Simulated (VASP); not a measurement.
## Run report: Tl, geometry relaxation (part 2 of 2)

Continued. System: Tl (Fm-3m, 1 atom in the cell). Method: Kohn-Sham DFT of a periodic cell, r2SCAN with D4, VASP PAW PBE potentials, gw, no spin polarisation (VASP 6.6.1); cutoff 680 eV, 9×9×9 k-mesh, Gaussian smearing of 0.05 eV. The structure derives from a Materials Project entry. It belongs to a series of runs on one base structure; here: volume scaled by 0.92.

Geometry of the input (Å; fractional positions):
```
0.0000  2.3987  2.3987
2.3987  0.0000  2.3987
2.3987  2.3987  0.0000
Tl 0.0000  0.0000  0.0000
```

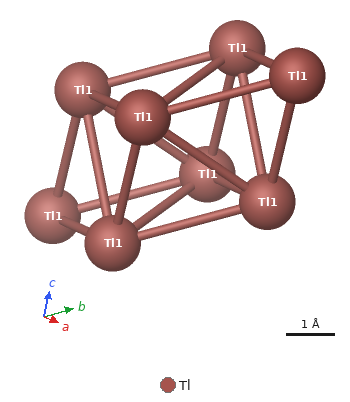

Fig. 1: The geometry at step 1 of the log (ball-and-stick view of the cell of the calculation, seen slightly off an axis; atoms are numbered from 1 in the order of the input).

### Parts of OUTCAR, continued
```
   VDW_S9         =  1.00000000  s9, scaling of the three-body dispersion
   VDW_RADIUS     = 31.75063494  two-body interaction cutoff (in Angstroms)
   VDW_CNRADIUS   = 15.87531747  CN, coordination number cutoff (in Angstroms)
   LEPSILON=     F    determine dielectric tensor
   LRPA    =     F    only Hartree local field effects (RPA)
 conjugate gradient relaxation of ions
 non-spin polarized calculation
 Gauss-broadening in eV      SIGMA  =   0.05
  energy-cutoff  :      680.00
  volume of cell :       27.60
 maximum number of plane-waves:      1139
 NGX is ok and might be reduce to    30
   NGX = 15   NGY = 15   NGZ = 15

--------------------------------------- Ionic step        1  -------------------------------------------

 number of electron      14.9999998 magnetization

 Free energy of the ion-electron system (eV)
  ---------------------------------------------------
  ext. energy  EPLUGINS =         0.00000000
  ---------------------------------------------------
  free energy    TOTEN  =       -53.05228997 eV

  energy without entropy =      -53.05176384  energy(sigma->0) =      -53.05202691

------------------------ aborting loop because EDIFF is reached ----------------------------------------

  DFT-D4 for vdW energy calculation

  Edisp (eV):   -0.11916

  FORCE on cell =-STRESS in cart. coord.  units (eV):
  Direction    XX          YY          ZZ          XY          YZ          ZX
  --------------------------------------------------------------------------------------
  -------------------------------------------------------------------------------------
  Total       0.45364     0.45364     0.45364     0.00000    -0.00000    -0.00000
  in kB      26.32949    26.32949    26.32949     0.00000    -0.00000    -0.00000
  external pressure =       26.33 kB  Pullay stress =        0.00 kB

 VOLUME and BASIS-vectors are now :
 -----------------------------------------------------------------------------
  energy-cutoff  :      680.00
  volume of cell :       27.60
      direct lattice vectors                 reciprocal lattice vectors
     0.000000000  2.398735925  2.398735925    -0.208443120  0.208443120  0.208443120
     2.398735925  0.000000000  2.398735925     0.208443120 -0.208443120  0.208443120
     2.398735925  2.398735925  0.000000000     0.208443120  0.208443120 -0.208443120

 POSITION                                       TOTAL-FORCE (eV/Angst)
 -----------------------------------------------------------------------------------
      0.00000      0.00000      0.00000         0.000000      0.000000      0.000000
 -----------------------------------------------------------------------------------
    total drift:                                0.000000     -0.000000     -0.000000

  FREE ENERGIE OF THE ION-ELECTRON SYSTEM (eV)
  ---------------------------------------------------
  free  energy   TOTEN  =       -53.1714456034 eV

  energy  without entropy=      -53.1709194755  energy(sigma->0) =      -53.17118254

--------------------------------------- Ionic step        2  -------------------------------------------

 number of electron      15.0000002 magnetization

 Free energy of the ion-electron system (eV)
  ---------------------------------------------------
  ext. energy  EPLUGINS =         0.00000000
  ---------------------------------------------------
  free energy    TOTEN  =       -53.07353118 eV

  energy without entropy =      -53.07309973  energy(sigma->0) =      -53.07331545

 E-fermi :   2.9899     XC(G=0): -10.8153     alpha+bet : -8.2381

 val. band max:        2.8691122841   @ k =  -0.4444   0.3333   0.1111
 cond. band min:       3.0343593369   @ k =  -0.3333   0.4444   0.2222
 fundamental gap:      0.1652470528
 Fermi energy:         2.9898646168

 k-point     1 :       0.0000    0.0000    0.0000
  band No.  band energies     occupation
      1    -126.4568      2.00000
      2      -9.1308      2.00000
      3      -9.1308      2.00000
      4      -9.1308      2.00000
      5      -8.8667      2.00000
      6      -8.8667      2.00000
      7      -7.2335      2.00000
      8      13.3477      0.00000
      9      13.3477      0.00000
     10      13.3477      0.00000
     11      14.5006      0.00000

 k-point     2 :       0.1111    0.0000    0.0000
  band No.  band energies     occupation
      1    -126.4567      2.00000
      2      -9.1407      2.00000
      3      -9.1013      2.00000
      4      -9.1013      2.00000
      5      -8.8691      2.00000
      6      -8.8691      2.00000
      7      -6.9644      2.00000
      8      10.7931      0.00000
      9      13.0620      0.00000
     10      13.0620      0.00000
     11      14.3841      0.00000

 k-point     3 :       0.2222    0.0000    0.0000
  band No.  band energies     occupation
      1    -126.4566      2.00000
      2      -9.1856      2.00000
      3      -9.0669      2.00000
      4      -9.0669      2.00000
      5      -8.8322      2.00000
      6      -8.8322      2.00000
      7      -6.1337      2.00000
      8       7.0139      0.00000
      9      12.4141      0.00000
     10      12.4141      0.00000
     11      14.2869      0.00000

 k-point     4 :       0.3333    0.0000    0.0000
  band No.  band energies     occupation
      1    -126.4566      2.00000
      2      -9.2547      2.00000
      3      -9.0878      2.00000
      4      -9.0878      2.00000
      5      -8.7253      2.00000
      6      -8.7253      2.00000
      7      -4.7507      2.00000
      8       3.5326      0.00000
      9      11.7415      0.00000
     10      11.7415      0.00000
     11      14.1230      0.00000

 k-point     5 :       0.4444    0.0000    0.0000
  band No.  band energies     occupation
      1    -126.4565      2.00000
      2      -9.3049      2.00000
      3      -9.1150      2.00000
      4      -9.1150      2.00000
      5      -8.6390      2.00000
      6      -8.6390      2.00000
      7      -3.0460      2.00000
      8       0.7584      2.00000
      9      11.3210      0.00000
     10      11.3210      0.00000
     11      13.9577      0.00000

 [... the levels of 18 k-points are left out ...]

 k-point    24 :       0.4444    0.4444    0.0000
  band No.  band energies     occupation
      1    -126.4565      2.00000
      2      -9.4566      2.00000
      3      -9.3423      2.00000
      4      -8.6516      2.00000
      5      -8.5838      2.00000
      6      -8.5838      2.00000
      7      -1.6494      2.00000
      8       2.1318      2.00000
      9       7.2519      0.00000
     10       7.2519      0.00000
     11      10.9294      0.00000

 [... further k-points ...]

------------------------ aborting loop because EDIFF is reached ----------------------------------------

  DFT-D4 for vdW energy calculation

  Edisp (eV):   -0.11213

  FORCE on cell =-STRESS in cart. coord.  units (eV):
  Direction    XX          YY          ZZ          XY          YZ          ZX
  --------------------------------------------------------------------------------------
  -------------------------------------------------------------------------------------
  Total      -0.00244    -0.00244    -0.00244     0.00000     0.00000     0.00000
  in kB      -0.13282    -0.13282    -0.13282     0.00000     0.00000     0.00000
  external pressure =       -0.13 kB  Pullay stress =        0.00 kB

 VOLUME and BASIS-vectors are now :
 -----------------------------------------------------------------------------
  energy-cutoff  :      680.00
  volume of cell :       29.46
      direct lattice vectors                 reciprocal lattice vectors
    -0.000000000  2.451231519  2.451231519    -0.203979100  0.203979100  0.203979100
     2.451231519 -0.000000000  2.451231519     0.203979100 -0.203979100  0.203979100
     2.451231519  2.451231519 -0.000000000     0.203979100  0.203979100 -0.203979100

 POSITION                                       TOTAL-FORCE (eV/Angst)
 -----------------------------------------------------------------------------------
      0.00000      0.00000      0.00000        -0.000000     -0.000000     -0.000000
 -----------------------------------------------------------------------------------
    total drift:                               -0.000000     -0.000000      0.000000

  FREE ENERGIE OF THE ION-ELECTRON SYSTEM (eV)
  ---------------------------------------------------
  free  energy   TOTEN  =       -53.1856656538 eV

  energy  without entropy=      -53.1852342055  energy(sigma->0) =      -53.18544993

 reached required accuracy - stopping structural energy minimisation
```

### CONTCAR
```
Tl
   3.39230000000000
    -0.0000000000000000    0.7225868936365479    0.7225868936365479
     0.7225868936365479   -0.0000000000000000    0.7225868936365479
     0.7225868936365479    0.7225868936365479   -0.0000000000000000
  Tl
     1
Direct
     0.0000000000000000    0.0000000000000000    0.0000000000000000

  0.00000000E+00  0.00000000E+00  0.00000000E+00
```

### Trajectory as extended XYZ (Å, eV, eV/Å), 2 frames, from step=0 to step=1
```
1
Lattice="0.0000 2.3987 2.3987 2.3987 0.0000 2.3987 2.3987 2.3987 0.0000" Properties=species:S:1:pos:R:3:forces:R:3 step=0 energy=-53.17145
Tl    0.0000    0.0000    0.0000    0.0000   0.0000   0.0000
1
Lattice="-0.0000 2.4512 2.4512 2.4512 -0.0000 2.4512 2.4512 2.4512 -0.0000" Properties=species:S:1:pos:R:3:forces:R:3 step=1 energy=-53.18567
Tl    0.0000    0.0000    0.0000    0.0000   0.0000   0.0000
```

### Results in brief

```json
{"quantity": "outcome", "value": "converged"}
{"quantity": "space group (tolerance 0.01 Å)", "value": "Fm-3m (225)"}
{"quantity": "electrons treated", "value": "15"}
{"quantity": "free energy", "value": "−53.1857 eV"}
{"quantity": "dispersion energy", "value": "−0.1121 eV"}
{"quantity": "Fermi energy", "value": "2.990 eV"}
{"quantity": "gap on the k-point mesh", "value": "none (metallic)"}
{"quantity": "pressure", "value": "−0.01 GPa"}
{"quantity": "final volume", "value": "29.46 Å³"}
{"quantity": "largest force (length of the vector) at the end", "value": "under 0.001 eV/Å"}
{"quantity": "final cell", "value": "a = 3.467 Å, b = 3.467 Å, c = 3.467 Å, α = 60.00°, β = 60.00°, γ = 60.00°"}
{"quantity": "hardware", "value": "1 thread of Intel Xeon (Granite Rapids), 176 GiB of memory available, shared host"}
{"quantity": "wall time", "value": "71 s"}
{"quantity": "peak memory", "value": "0.2 GiB"}
```

### Notes

Spin–orbit coupling is left out, which matters for Tl. The volume changed by more than 5 % on the plane waves of the start, so the result carries a basis error; a second relaxation from the end is advised.
